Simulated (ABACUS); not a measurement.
Band-structure run of HgSe (part 2 of 2)

Continued. System: HgSe (F-43m, 2 atoms in the cell). Method: Kohn-Sham DFT of a periodic cell, rSCAN, SG15 ONCV 1.2 PBE, no spin polarisation (ABACUS 3.10.1); cutoff 1374.17 eV, fermi-dirac of 0.05 eV. The structure derives from an entry of the Crystallography Open Database. It belongs to a series of runs on one base structure; here: bands on the converged density.

Geometry of the input (Å; fractional positions):
```
0.0000  3.0390  3.0390
3.0390  0.0000  3.0390
3.0390  3.0390  0.0000
Hg 0.0000  0.0000  0.0000
Se 0.7500  0.7500  0.7500
```

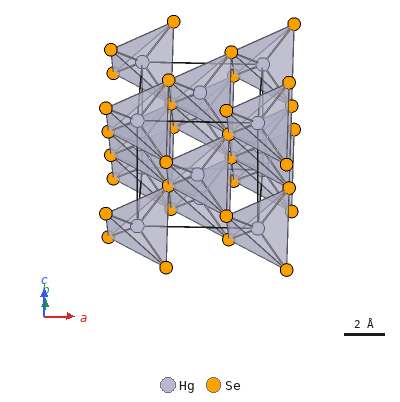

*The structure as given in the input (polyhedral view of the cell 4 times as large as that of the calculation, set on its symmetry axes, seen at an oblique angle; polyhedra are completed across the faces of the cell).*

What the program printed, continued:
```
 -------------------------------------------
                                 init_chg = file
 try to read charge from file
 Read in the charge density: OUT.HgSe//HgSe-CHARGE-DENSITY.restart
 try to read kinetic energy density from file
 Read in the kinetic energy density: OUT.HgSe//HgSe-TAU-DENSITY.restart

 PW ALGORITHM --------------- ION=   1  ELEC=   1--------------------------------

 k(1/102) Iter steps (avg)=13 threshold=1e-07

 k(2/102) Iter steps (avg)=13 threshold=1e-07

 k(3/102) Iter steps (avg)=14 threshold=1e-07
 k(4/102) Iter steps (avg)=13 threshold=1e-07

 k(5/102) Iter steps (avg)=12 threshold=1e-07
 k(6/102) Iter steps (avg)=14 threshold=1e-07
 k(7/102) Iter steps (avg)=18 threshold=1e-07
 k(8/102) Iter steps (avg)=23 threshold=1e-07

 k(9/102) Iter steps (avg)=19 threshold=1e-07
 k(10/102) Iter steps (avg)=20 threshold=1e-07
 k(11/102) Iter steps (avg)=20 threshold=1e-07
 k(12/102) Iter steps (avg)=16 threshold=1e-07
 k(13/102) Iter steps (avg)=19 threshold=1e-07

 k(14/102) Iter steps (avg)=19 threshold=1e-07

 k(15/102) Iter steps (avg)=18 threshold=1e-07

 k(16/102) Iter steps (avg)=16 threshold=1e-07

 k(17/102) Iter steps (avg)=16 threshold=1e-07
 k(18/102) Iter steps (avg)=17 threshold=1e-07

 k(19/102) Iter steps (avg)=17 threshold=1e-07

 k(20/102) Iter steps (avg)=21 threshold=1e-07

 k(21/102) Iter steps (avg)=20 threshold=1e-07
 k(22/102) Iter steps (avg)=22 threshold=1e-07
 k(23/102) Iter steps (avg)=21 threshold=1e-07
 k(24/102) Iter steps (avg)=23 threshold=1e-07
 k(25/102) Iter steps (avg)=20 threshold=1e-07
 k(26/102) Iter steps (avg)=23 threshold=1e-07
[... levels at 26 k points of this process ...]

 Density error is 0.00000000000
                          Error Threshold = 1.00000000000e-07
----------------------------------------------------------
     Energy           Rydberg                 eV
----------------------------------------------------------
 E_KohnSham     -329.3718226069      -4481.3335480991
 E_KS(sigma->0) -329.3716084832      -4481.3306347966
 E_Harris       -329.3718226069      -4481.3335480991
 E_band         -39.6310339752       -539.2078796949
 E_one_elec     -217.4831898412      -2959.0106010554
 E_Hartree      110.7369110618       1506.6529693598
 E_xc           -31.8266505653       -433.0237959435
 E_Ewald        -190.7984650148      -2595.9462938550
 E_entropy(-TS) -0.0004282474        -0.0058266051
 E_descf        0.0000000000         0.0000000000
 E_exx          0.0000000000         0.0000000000
 E_Fermi        0.5647657480         7.6840322078
----------------------------------------------------------

 charge density convergence is achieved
 final etot is -4481.3335481 eV
 EFERMI = 7.6840322078 eV

 STATE ENERGY(eV) AND OCCUPATIONS    NSPIN == 1
 1/26 kpoint (Cartesian) = 0.0000 0.0000 0.0000 (6423 pws)
       1       -109.961      0.0196078
       2       -57.3437      0.0196078
       3       -57.3437      0.0196078
       4       -57.3437      0.0196078
       5       -6.44287      0.0196078
       6       0.182010      0.0196078
       7       0.182010      0.0196078
       8       0.182010      0.0196078
       9       0.974128      0.0196078
      10       0.974128      0.0196078
      11        6.78901      0.0196078
      12        7.62150      0.0152433
      13        7.62150      0.0152433
      14        7.62150      0.0152433
      15        13.4774    9.37689e-53
      16        13.4774    9.37689e-53
      17        13.4774    9.37688e-53
      18        16.3545    9.57978e-78
      19        19.5453        0.00000
      20        19.5453        0.00000
      21        19.9824        0.00000
      22        19.9824        0.00000
      23        19.9824        0.00000

 2/26 kpoint (Cartesian) = 0.0000 0.070711 0.0000 (6451 pws)
       1       -109.961      0.0196078
       2       -57.3437      0.0196078
       3       -57.3437      0.0196078
       4       -57.3437      0.0196078
       5       -6.42747      0.0196078
       6       0.181542      0.0196078
       7       0.192334      0.0196078
       8       0.192334      0.0196078
       9       0.969814      0.0196078
      10       0.976983      0.0196078
      11        6.48318      0.0196078
      12        7.54646      0.0184312
      13        7.54646      0.0184312
      14        7.94124    0.000113709
      15        13.2612    7.06928e-51
      16        13.5688    1.50596e-53
      17        13.5688    1.50596e-53
      18        16.6639    1.97081e-80
      19        18.7444        0.00000
      20        19.5496        0.00000
      21        20.0730        0.00000
      22        20.0730        0.00000
      23        20.4606        0.00000

 3/26 kpoint (Cartesian) = 0.0000 0.14142 0.0000 (6467 pws)
       1       -109.961      0.0196078
       2       -57.3438      0.0196078
       3       -57.3438      0.0196078
       4       -57.3438      0.0196078
       5       -6.38248      0.0196078
       6       0.181604      0.0196078
       7       0.222888      0.0196078
       8       0.222888      0.0196078
       9       0.957769      0.0196078
      10       0.985280      0.0196078
      11        5.96698      0.0196078
      12        7.33773      0.0195886
      13        7.33773      0.0195886
      14        8.49224    1.87261e-09
      15        12.7921    8.40505e-47
      16        13.8290    8.27209e-56
      17        13.8290    8.27209e-56
      18        17.3638    1.64216e-86
      19        17.8320        0.00000
      20        19.5625        0.00000
      21        20.3425        0.00000
      22        20.3425        0.00000
      23        20.7800        0.00000

 4/26 kpoint (Cartesian) = 0.0000 0.21213 0.0000 (6467 pws)
       1       -109.961      0.0196078
       2       -57.3439      0.0196078
       3       -57.3438      0.0196078
       4       -57.3438      0.0196078
       5       -6.31155      0.0196078
       6       0.186129      0.0196078
       7       0.272323      0.0196078
       8       0.272323      0.0196078
       9       0.940889      0.0196078
      10       0.998238      0.0196078
      11        5.42628      0.0196078
      12        7.03434      0.0196078
      13        7.03434      0.0196078
      14        9.06748    1.88781e-14
      15        12.2832    2.20918e-42
      16        14.2255    2.97593e-59
      17        14.2255    2.97593e-59
      18        16.9027    1.65883e-82
      19        18.4310        0.00000
      20        19.5836        0.00000
      21        20.7831        0.00000
      22        20.7831        0.00000
      23        21.0992        0.00000

 5/26 kpoint (Cartesian) = 0.0000 0.28284 0.0000 (6478 pws)
       1       -109.961      0.0196078
       2       -57.3439      0.0196078
       3       -57.3438      0.0196078
       4       -57.3438      0.0196078
       5       -6.22069      0.0196078
       6       0.200077      0.0196078
       7       0.338134      0.0196078
       8       0.338134      0.0196078
       9       0.924753      0.0196078
      10        1.01462      0.0196078
      11        4.88445      0.0196078
      12        6.68013      0.0196078
      13        6.68013      0.0196078
      14        9.60787    3.82073e-19
      15        11.8257    2.07978e-38
      16        14.7246    1.37735e-63
      17        14.7246    1.37735e-63
      18        16.2654    5.69772e-77
      19        19.4927        0.00000
      20        19.6122        0.00000
      21        21.3822        0.00000
      22        21.3822        0.00000
      23        21.5345        0.00000

 6/26 kpoint (Cartesian) = 0.0000 0.35355 0.0000 (6454 pws)
       1       -109.961      0.0196078
       2       -57.3440      0.0196078
       3       -57.3439      0.0196078
       4       -57.3439      0.0196078
       5       -6.11801      0.0196078
       6       0.226877      0.0196078
       7       0.416301      0.0196078
       8       0.416301      0.0196078
       9       0.918813      0.0196078
      10        1.03286      0.0196078
      11        4.34720      0.0196078
      12        6.31350      0.0196078
      13        6.31350      0.0196078
      14        10.0597    4.54828e-23
      15        11.4549    3.46226e-35
      16        15.2996    1.39328e-68
      17        15.2996    1.39328e-68
      18        15.8548    2.09725e-73
      19        19.6469        0.00000
      20        20.5366        0.00000
      21        22.1216        0.00000
      22        22.1216        0.00000
      23        22.1729        0.00000

[... levels at 20 further k points ...]

 --------------------------------------------
 !FINAL_ETOT_IS -4481.333548099135 eV
 --------------------------------------------

 Output bands in file: OUT.HgSe/BANDS_1.dat
```

Standard output:
```
ABACUS v3.10.1

               Atomic-orbital Based Ab-initio Computation at UStc

 dft_functional readin is: MGGA_X_RSCAN+MGGA_C_RSCAN
 dft_functional in pseudopot file is: PBE
 Please make sure this is what you need
 dft_functional readin is: MGGA_X_RSCAN+MGGA_C_RSCAN
 dft_functional in pseudopot file is: PBE
 Please make sure this is what you need

%%%%%%%%%%%%%%%%%%%%%%%%%%%%%%%%%%%%%%%%%%%%%%%%%%%%%%%%%%%%%%%%%%%%%%%%%%%%%%%%%%%%%%%%%%%%%%%%%%%%%%%%%
 Warning: the number of valence electrons in pseudopotential > 12 for Hg: [Xe] 4f14 5d10 6s2
 Pseudopotentials with additional electrons can yield (more) accurate outcomes, but may be less efficient.
 If you're confident that your chosen pseudopotential is appropriate, you can safely ignore this warning.
%%%%%%%%%%%%%%%%%%%%%%%%%%%%%%%%%%%%%%%%%%%%%%%%%%%%%%%%%%%%%%%%%%%%%%%%%%%%%%%%%%%%%%%%%%%%%%%%%%%%%%%%%

 UNIFORM GRID DIM        : 54 * 54 * 54
 UNIFORM GRID DIM(BIG)   : 54 * 54 * 54
func,idMGGA_X_RSCAN 493
func,idMGGA_C_RSCAN 494
 ---------------------------------------------------------
 ---------------------------------------------------------
 SPIN    KPOINTS         PROCESSORS  THREADS
 1       102             4           4
 ---------------------------------------------------------
 Use plane wave basis
 ---------------------------------------------------------
 ELEMENT NATOM       XC
 Hg      1
 Se      1
 ---------------------------------------------------------
 Initial plane wave basis and FFT box
 ---------------------------------------------------------
 -------------------------------------------
 NONSELF-CONSISTENT :
 -------------------------------------------
 START CHARGE      : file
 ITER       ETOT/eV          EDIFF/eV         DRHO         DKIN
 DA1     -4.48133355e+03   0.00000000e+00   0.0000e+00   0.0000e+00
```
